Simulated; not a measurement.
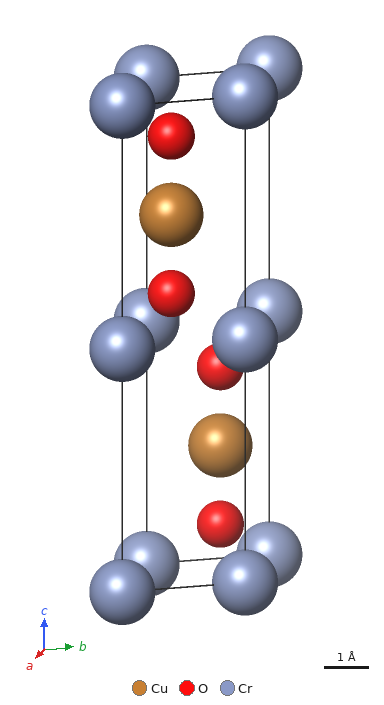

View slightly off an axis, drawn as a spheres-only model. The parallelepiped is the conventional unit cell.

Cell: a = 3.020 Å, b = 3.020 Å, c = 11.576 Å, α = 90.00°, β = 90.00°, γ = 120.00°.

Determine the stoichiometry.

Answer. CrCuO2. The cell holds 2 Cr, 2 Cu, 4 O, counting shared atoms by their share.

State the space group and its number.

Answer. P6_3/mmc (No. 194), with Cu on 2c, O on 4f and Cr on 2a.

Which textbook structure type do you recognise?

Answer. Delafossite (2H) type.

The structure is a structure as deposited in the Crystallography Open Database, scaled to 104.7 % of the listed volume; no relaxation was done. A calculation with the program used it as input.

At this level of theory the cell isn't at rest (stretched, at -6 GPa), so its distances can differ from those at equilibrium, the more so the softer the solid.

The run behind this (8 atoms in its input) took 5.7 min on one thread (processor not recorded). The program was a development build.
